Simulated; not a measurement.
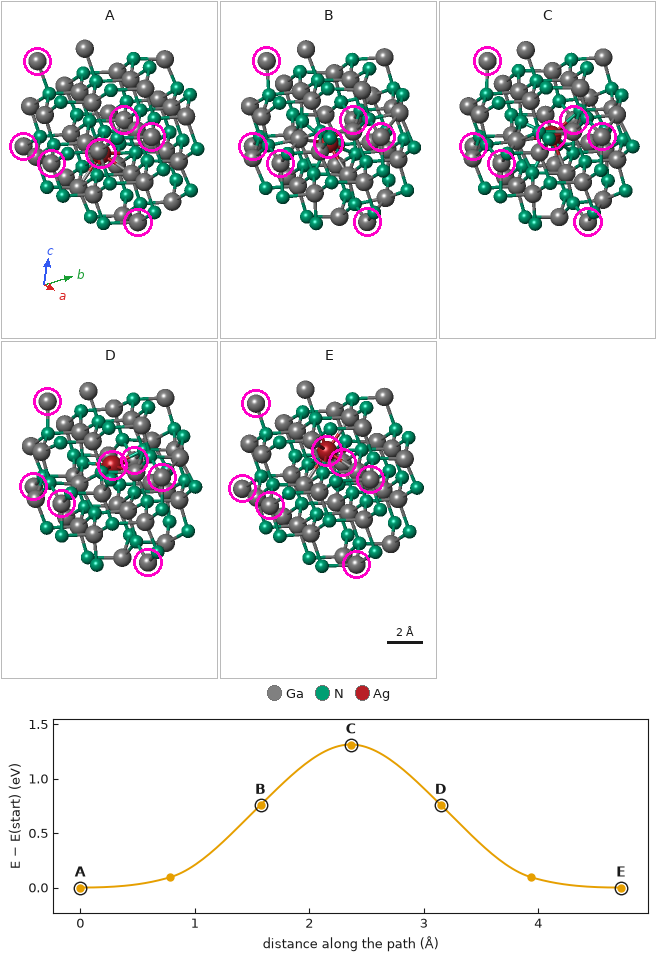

A search for the minimum-energy path of a defect cell of composition Ga₈AgN₈ (cell charge +1) (17 atoms in the cell) by the nudged elastic band. Images are numbered from 0 (start) to 6 (end). Frames A to E are images 0, 2, 3, 4, 6. The picture is a ball-and-stick view of the atoms within 5.8 Å of the middle of the path, seen slightly off an axis. The atoms that move most are ringed. Bonds to atoms that aren't drawn are left out.

The calculation used an electronic-structure code, DFT PBE, scalar-relativistic, plane waves, PAW.

Input file:
```yaml
crystal:
  lattice:
    - [4.5484769843, 0.0, 4.5484769843]
    - [0.0, -4.5484769843, 4.5484769843]
    - [4.5484769843, -4.5484769843, 0.0]
  atoms:
    - { symbol: Ga, position: [0.013693546, 0.4875866308, 0.4875408645] }
    - { symbol: Ga, position: [0.0136444172, 0.0151909318, 0.4879049984] }
    - { symbol: Ga, position: [0.4986175058, 0.5012509669, 0.5023113046] }
    - { symbol: Ga, position: [0.487232627, 0.0149398036, 0.4866742438] }
    - { symbol: Ga, position: [0.0136345395, 0.4875954621, 1.0157833329] }
    - { symbol: Ga, position: [0.0022396752, 0.0010825713, 1.000701372] }
    - { symbol: Ga, position: [0.4869286754, 0.4863387692, 1.0155705024] }
    - { symbol: Ga, position: [0.4871973839, 0.0149668582, 1.0156648851] }
    - { symbol: "N", position: [0.1249346663, 0.6297701521, 0.1249345375] }
    - { symbol: "N", position: [0.1251003215, 0.124989856, 0.1250654625] }
    - { symbol: "N", position: [0.6183648588, 0.6173946918, 0.1513555211] }
    - { symbol: "N", position: [0.6309373949, 0.124454881, 0.1246111703] }
    - { symbol: "N", position: [0.1475896905, 0.619185686, 0.618872566] }
    - { symbol: "N", position: [0.1250653337, 0.125010144, 0.6294810284] }
    - { symbol: "N", position: [0.6183703587, 0.6172844653, 0.6175259854] }
    - { symbol: "N", position: [0.6187191513, 0.1502633003, 0.6176109595] }
    - { symbol: Ag, position: [0.7475754522, 0.7513609314, 0.7528755194] }
total_charge: 1
basis:
  ecutwfc: 420
  xc_grid: 2
kpoints:
  mp_grid: { grid: [3, 3, 3], shift: [0.0, 0.0, 0.0] }
hamiltonian:
  xc: pbe
scf:
  occupations: { method: gaussian, width: 0.02 }
output:
  forces: true
neb:
  images: 5
  f_tol: 0.05
  max_iterations: 70
  order_check: false
  final_atoms:
    - { symbol: Ga, position: [0.0136345395, 0.4875954621, 0.5157833329] }
    - { symbol: Ga, position: [0.0022396752, 0.0010825713, 0.500701372] }
    - { symbol: Ga, position: [0.4869286754, 0.4863387692, 0.5155705024] }
    - { symbol: Ga, position: [0.4871973839, 0.0149668582, 0.5156648851] }
    - { symbol: Ga, position: [0.013693546, 0.4875866308, 0.9875408645] }
    - { symbol: Ga, position: [0.0136444172, 0.0151909318, 0.9879049984] }
    - { symbol: Ga, position: [0.4986175058, 0.5012509669, 1.0023113046] }
    - { symbol: Ga, position: [0.487232627, 0.0149398036, 0.9866742438] }
    - { symbol: "N", position: [0.1475896905, 0.619185686, 0.118872566] }
    - { symbol: "N", position: [0.1250653337, 0.125010144, 0.1294810284] }
    - { symbol: "N", position: [0.6183703587, 0.6172844653, 0.1175259854] }
    - { symbol: "N", position: [0.6187191513, 0.1502633003, 0.1176109595] }
    - { symbol: "N", position: [0.1249346663, 0.6297701521, 0.6249345375] }
    - { symbol: "N", position: [0.1251003215, 0.124989856, 0.6250654625] }
    - { symbol: "N", position: [0.6183648588, 0.6173946918, 0.6513555211] }
    - { symbol: "N", position: [0.6309373949, 0.124454881, 0.6246111703] }
    - { symbol: Ag, position: [0.7475754522, 0.7513609314, 1.2528755194] }
```

Launched with:
```bash
dft run input.yaml --threads 4 --pin off --max-ram 10240MiB --backend cpu --events-out ev --progress --plain --runs-dir out
```

**Describe the mechanism and the energy profile.**

The Ag atom travels furthest, 3.22 Å from end to end, along +c, on a path that bends up to 0.57 Å away from the straight line. At the highest image its nearest neighbour (N) is 2.06 Å away, against 2.09 Å at the start, and the surrounding atoms stand up to 0.77 Å off the mean of their end positions. The two ends have the same energy, and the highest point, image 3, lies 1.31 eV above the start. The band converged in 18 iterations, with a climbing image at the top.

Limits of the set-up: the periodic images lie only 6.4 Å apart, so the values are limited by the cell's size; the cell is charged, on a uniform background, and energies carry no finite-size correction.

Cost: 23 min on 4 threads of Arm Neoverse V1, on a shared host, peak memory 1.9 GiB.
